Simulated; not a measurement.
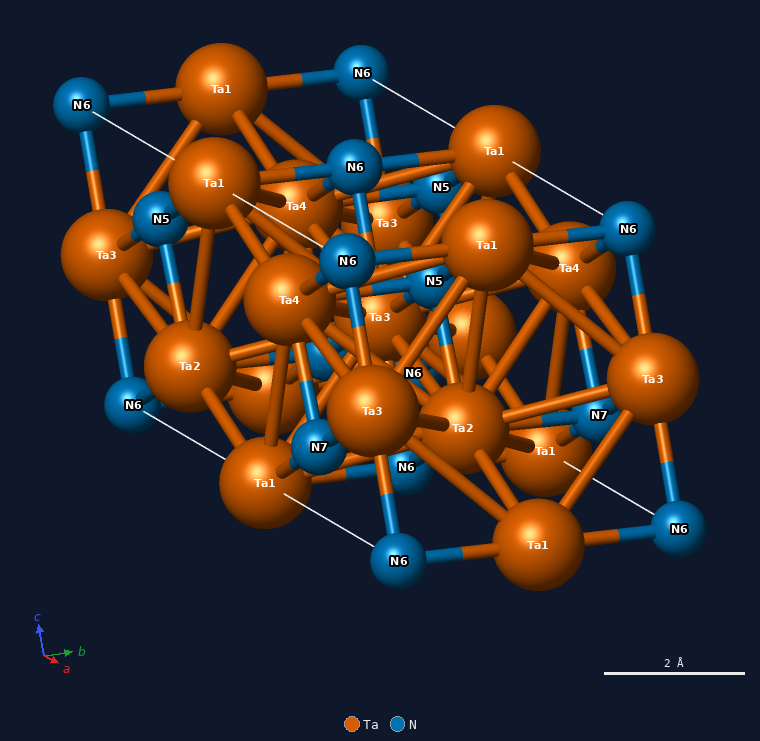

Fig. 1: The structure as given in the input (ball-and-stick view of the cell 2 times as large as that of the calculation, set on its symmetry axes, seen slightly off an axis; atoms are numbered from 1 in the order of the input). An atom can appear more than once, as a periodic image. Near neighbours in the periodic cell (some may lie outside the picture): Ta has 4 N at 2.15 to 2.19 Å and 12 Ta at 2.87 to 3.27 Å; Ta has 5 N at 2.19 to 2.30 Å and 12 Ta at 2.87 to 3.27 Å; N has 6 Ta at 2.15 to 2.30 Å.

**Two runs on Ta4N3**

System: Ta4N3 (7 atoms in the cell).
Method of run A: DFT r2SCAN, scalar-relativistic, plane waves, PAW, no spin polarisation.

The structure derives from a Materials Project entry. Text and figures count atoms from 1; the logs count them from 0 in places.

The input, run A:
```yaml
crystal:
  lattice:
    - [-2.1900881922, 2.0613899322, 4.2242393529]
    - [2.1900881922, -2.3187864522, 4.3556446445]
    - [2.1900881922, 2.3187864522, -4.3556446445]
  atoms:
    - { symbol: Ta, position: [0.0, 0.5, 0.5] }
    - { symbol: Ta, position: [0.2681744161, 0.2681744161, 0.0] }
    - { symbol: Ta, position: [0.5, 0.0, 0.5] }
    - { symbol: Ta, position: [0.7318255839, 0.7318255839, 0.0] }
    - { symbol: "N", position: [0.75, 0.25, 0.5] }
    - { symbol: "N", position: [0.0, 0.0, 0.0] }
    - { symbol: "N", position: [0.25, 0.75, 0.5] }
basis:
  ecutwfc: 500
kpoints:
  mp_grid: { grid: [12, 12, 12] }
hamiltonian:
  xc: r2scan
scf:
  occupations: { method: gaussian, width: 0.15 }
output:
  forces: true
  stress: true
  eigenvalues: true
```

Command:
```bash
dft run input.yaml --threads 2 --pin off --max-ram 5120MiB --backend cpu --events-out ev --progress --plain --runs-dir out
```

Hardware: 2 threads of Intel Xeon @ 2.50GHz (Skylake/Cascade Lake), 189 GiB of memory available, shared host.

Output, shortened to warnings, some set-up lines, iterations and results (run A):
```
Basis set: ecut = 500 eV, 2067 PW (Γ), exchange–correlation on 160×160×160 points (64 copies of the dense FFT grid, shifted against one another)
Symmetry: 4 space group operations
k-points: 476 of 1728
Initial density: superposition of atomic densities (neutral atoms: chi_scale 0, normalization atom), corrected by the library's trained network
[...]
SCF iter   1: F=—  HF=-40938.826829 eV  |F-HF|=—  |Δ(HF+E_count)|=         —  Δρ=1.28e-2  dr2=1.45e-1  dr2_τ=4.16e-1  ethr=1.77e-3  ⟨swp⟩=5.3  Hψ=76280  notcnv=0
SCF iter   2: F=—  HF=-40939.042491 eV  |F-HF|=—  |Δ(HF+E_count)|=   2.16e-1  Δρ=8.79e-3  dr2=5.56e-2  dr2_τ=3.17e-3  ethr=2.17e-4  ⟨swp⟩=2.0  Hψ=31645  notcnv=0  defer=60
SCF iter   3: F=—  HF=-40939.049375 eV  |F-HF|=—  |Δ(HF+E_count)|=   6.88e-3  Δρ=3.51e-3  dr2=1.35e-2  dr2_τ=2.67e-3  ethr=8.29e-5  ⟨swp⟩=2.0  Hψ=26707  notcnv=0  defer=60
SCF iter   4: F=—  HF=-40939.048882 eV  |F-HF|=—  |Δ(HF+E_count)|=   4.93e-4  Δρ=9.32e-4  dr2=1.14e-3  dr2_τ=1.49e-4  ethr=2.02e-5  ⟨swp⟩=2.0  Hψ=25776  notcnv=0  defer=60
SCF iter   5: F=—  HF=-40939.048909 eV  |F-HF|=—  |Δ(HF+E_count)|=   2.70e-5  Δρ=3.33e-4  dr2=9.90e-5  dr2_τ=4.93e-6  ethr=1.70e-6  ⟨swp⟩=2.1  Hψ=25985  notcnv=0  defer=60
SCF iter   6: F=—  HF=-40939.048925 eV  |F-HF|=—  |Δ(HF+E_count)|=   1.63e-5  Δρ=8.93e-5  dr2=5.64e-6  dr2_τ=6.85e-7  ethr=1.48e-7  ⟨swp⟩=2.0  Hψ=30477  notcnv=0  defer=353
SCF iter   7: F=—  HF=-40939.048925 eV  |F-HF|=—  |Δ(HF+E_count)|=   2.15e-8  Δρ=1.86e-5  dr2=2.35e-7  dr2_τ=2.18e-8  ethr=8.41e-9  ⟨swp⟩=2.0  Hψ=28023  notcnv=0  defer=427
SCF iter   8: F=-40939.048925 eV  HF=-40939.048925 eV  |F-HF|=1.94e-8  |Δ(HF+E_count)|=   1.17e-7  Δρ=7.02e-6  dr2=3.94e-8  dr2_τ=6.32e-9  ethr=1.49e-10  ⟨swp⟩=11.3  Hψ=89490 …
SCF 1 converged in 8 iterations: F = -40939.048925 eV  dr2 = 3.94e-8
SCF converged after 8 iterations
Free energy (F): -40939.048925 eV
Harris-Foulkes:  -40939.048925 eV  (|F-HF|=1.94e-8)
Internal energy: -40939.027065 eV  (E = F + TS)
E sigma→0 (E₀):  -40939.037995 eV
Entropy (-TS):   -0.021860 eV (-3.123 meV/atom)
Fermi energy:    20.576337 eV
--- Per-component energies (eV) ---
  E_band       = -313.075279
  E_kinetic    = 1874.827243
  E_local      = -2370.896662  (includes V_loc(G=0)·N_el)
  E_nonlocal   = 193.753945
  E_hartree    = 810.800959
  E_xc         = -1002.229776
  E_vxc        = -1148.718384  (∫ρ·V_xc dr)
  E_paw        = -34079.936594  (= ΣΔE_a)
  E_vpaw       = -542.709898  (= ΣTr[D̂ρ^β])
  E_aug_tail   = 0.000359  (compensation charges beyond the density's cutoff)
  E_vtau       = 59.065929  (kinetic-family band-sum trace: ∫τ·v_τ [+ j·A + Jᵃ·Aᵃ] dr)
  E_ewald      = -6362.232724
  E_core_change = -3.113815  (= ΣΔE_core)
  E_smearing   = -0.021860  (= −TS)
  E_closure    = -0.000000  (closes the sum)
  Σ components = -40939.048925   (vs F -40939.048925, Δ=0.00e0)
--- Forces (eV/Å), atoms counted from 1 ---
  atom   1  Ta     0.00000000     0.00000000     0.00000000
  atom   2  Ta     0.00000000     0.03453526    -0.11859788
  atom   3  Ta     0.00000000     0.00000000     0.00000000
  atom   4  Ta     0.00000000    -0.03453526     0.11859788
  atom   5  N      0.00000000    -0.18833924     0.03240012
  atom   6  N      0.00000000     0.00000000     0.00000000
  atom   7  N      0.00000000     0.18833924    -0.03240012
  max |Σ_I F_I| component: 0.00e0 eV/Å
--- Stress (GPa, compression-positive) ---
        0.069929       0.000000      -0.000000
        0.000000       0.969985       7.867216
       -0.000000       7.867216       0.287500
  P = ⅓ Tr σ = 0.4425 GPa (4.425 kbar)
```

For run B the input was changed thus:
```diff
-    - [-2.1900881922, 2.0613899322, 4.2242393529]
-    - [2.1900881922, -2.3187864522, 4.3556446445]
-    - [2.1900881922, 2.3187864522, -4.3556446445]
+    - [-2.1900881922, 2.2222627572, 4.3063676601]
+    - [2.1900881922, -2.1579136272, 4.2735163373]
+    - [2.1900881922, 2.1579136272, -4.2735163373]
```

Predict how the results change.

With the same functional and potentials, run B lies 16.3 meV per atom lower. The pressure goes from 0.44 to 0.03 GPa. The largest force goes from 0.191 to 0.047 eV/Å. The number of SCF iterations is the same. The plane waves at Γ go from 2067 to 2091.

Output, shortened to warnings, some set-up lines, iterations and results (run B):
```
Basis set: ecut = 500 eV, 2091 PW (Γ), exchange–correlation on 160×160×160 points (64 copies of the dense FFT grid, shifted against one another)
Symmetry: 4 space group operations
k-points: 476 of 1728
Initial density: superposition of atomic densities (neutral atoms: chi_scale 0, normalization atom), corrected by the library's trained network
[...]
SCF iter   1: F=—  HF=-40938.943709 eV  |F-HF|=—  |Δ(HF+E_count)|=         —  Δρ=1.31e-2  dr2=1.56e-1  dr2_τ=4.12e-1  ethr=1.77e-3  ⟨swp⟩=5.3  Hψ=76182  notcnv=0
SCF iter   2: F=—  HF=-40939.157009 eV  |F-HF|=—  |Δ(HF+E_count)|=   2.13e-1  Δρ=8.88e-3  dr2=5.85e-2  dr2_τ=3.39e-3  ethr=2.33e-4  ⟨swp⟩=2.0  Hψ=31376  notcnv=0  defer=60
SCF iter   3: F=—  HF=-40939.164255 eV  |F-HF|=—  |Δ(HF+E_count)|=   7.25e-3  Δρ=3.69e-3  dr2=1.55e-2  dr2_τ=3.49e-3  ethr=8.72e-5  ⟨swp⟩=2.0  Hψ=26640  notcnv=0  defer=60
SCF iter   4: F=—  HF=-40939.163117 eV  |F-HF|=—  |Δ(HF+E_count)|=   1.14e-3  Δρ=1.01e-3  dr2=1.29e-3  dr2_τ=1.47e-4  ethr=2.31e-5  ⟨swp⟩=2.0  Hψ=25855  notcnv=0  defer=60
SCF iter   5: F=—  HF=-40939.163110 eV  |F-HF|=—  |Δ(HF+E_count)|=   6.19e-6  Δρ=3.24e-4  dr2=9.20e-5  dr2_τ=4.76e-6  ethr=1.93e-6  ⟨swp⟩=2.0  Hψ=25377  notcnv=0  defer=60
SCF iter   6: F=—  HF=-40939.163128 eV  |F-HF|=—  |Δ(HF+E_count)|=   1.75e-5  Δρ=8.57e-5  dr2=4.85e-6  dr2_τ=7.80e-7  ethr=1.37e-7  ⟨swp⟩=2.0  Hψ=31386  notcnv=0  defer=485
SCF iter   7: F=—  HF=-40939.163128 eV  |F-HF|=—  |Δ(HF+E_count)|=   2.85e-7  Δρ=2.47e-5  dr2=4.07e-7  dr2_τ=4.24e-8  ethr=7.24e-9  ⟨swp⟩=2.0  Hψ=26908  notcnv=0  defer=573
SCF iter   8: F=-40939.163128 eV  HF=-40939.163128 eV  |F-HF|=3.08e-8  |Δ(HF+E_count)|=   1.55e-7  Δρ=8.94e-6  dr2=6.41e-8  dr2_τ=8.92e-9  ethr=1.49e-10  ⟨swp⟩=11.3  Hψ=91654 …
SCF 1 converged in 8 iterations: F = -40939.163128 eV  dr2 = 6.41e-8
SCF converged after 8 iterations
Free energy (F): -40939.163128 eV
Harris-Foulkes:  -40939.163128 eV  (|F-HF|=3.08e-8)
Internal energy: -40939.141799 eV  (E = F + TS)
E sigma→0 (E₀):  -40939.152464 eV
Entropy (-TS):   -0.021329 eV (-3.047 meV/atom)
Fermi energy:    20.550752 eV
--- Per-component energies (eV) ---
  E_band       = -314.480958
  E_kinetic    = 1874.545715
  E_local      = -2372.291291  (includes V_loc(G=0)·N_el)
  E_nonlocal   = 193.609815
  E_hartree    = 810.939311
  E_xc         = -1002.174030
  E_vxc        = -1148.618849  (∫ρ·V_xc dr)
  E_paw        = -34079.887588  (= ΣΔE_a)
  E_vpaw       = -542.654434  (= ΣTr[D̂ρ^β])
  E_aug_tail   = 0.000359  (compensation charges beyond the density's cutoff)
  E_vtau       = 59.048218  (kinetic-family band-sum trace: ∫τ·v_τ [+ j·A + Jᵃ·Aᵃ] dr)
  E_ewald      = -6360.770275
  E_core_change = -3.113815  (= ΣΔE_core)
  E_smearing   = -0.021329  (= −TS)
  E_closure    = -0.000000  (closes the sum)
  Σ components = -40939.163128   (vs F -40939.163128, Δ=0.00e0)
--- Forces (eV/Å), atoms counted from 1 ---
  atom   1  Ta     0.00000000    -0.00000000    -0.00000000
  atom   2  Ta    -0.00000000    -0.01135936    -0.01010027
  atom   3  Ta    -0.00000000     0.00000000     0.00000000
  atom   4  Ta     0.00000000     0.01135936     0.01010027
  atom   5  N     -0.00000000     0.04656821     0.00190088
  atom   6  N      0.00000000     0.00000000     0.00000000
  atom   7  N      0.00000000    -0.04656821    -0.00190088
  max |Σ_I F_I| component: 2.17e-19 eV/Å
--- Stress (GPa, compression-positive) ---
        0.022209       0.000000       0.000000
        0.000000       0.075680      -1.970519
        0.000000      -1.970519       0.002690
  P = ⅓ Tr σ = 0.0335 GPa (0.335 kbar)
```

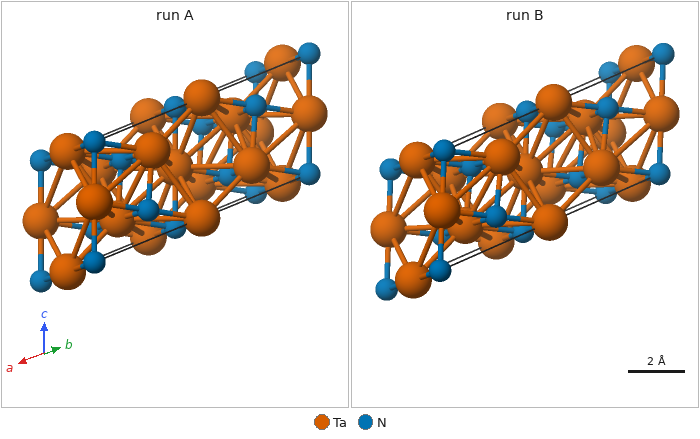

Fig. 2: The two input geometries at one scale (ball-and-stick view of the cell 2 times as large as that of the calculation, set on its symmetry axes, seen at an oblique angle). No atom moves by more than 0.005 Å relative to the cell. Cell: a 9.401 → 9.692 Å (+3.1 %), b stays at 4.380 Å, c 4.382 → 4.380 Å (0.0 %), β 114.3° → 117.7°. Volume +0.1 %. Among the contacts that change: Ta–Ta 3.272 → 3.153 Å, Ta–Ta 3.081 → 3.200 Å, Ta–Ta 3.047 → 2.936 Å, Ta–Ta 2.870 → 2.981 Å.

The two runs side by side:

| quantity | run A | run B |
| --- | --- | --- |
| outcome | converged | converged |
| free energy per atom (eV) | −5848.4356 | −5848.4519 |
| energy per atom, smearing taken to zero (eV) | −5848.4340 | −5848.4504 |
| gap on the mesh (eV) | 0.00 | 0.00 |
| pressure (GPa) | 0.44 | 0.03 |
| volume per atom (Å³) | 11.75 | 11.76 |
| largest force (eV/Å) | 0.191 | 0.047 |
| SCF iterations | 8 | 8 |
| irreducible k-points | 476 | 476 |
| plane waves at Γ | 2067 | 2091 |
| wall time (shared host) | 2.6 min | 2.9 min |

For both runs: Spin–orbit coupling is left out, which matters for Ta. The cell holds an odd number of electrons but the run has no spin polarisation.
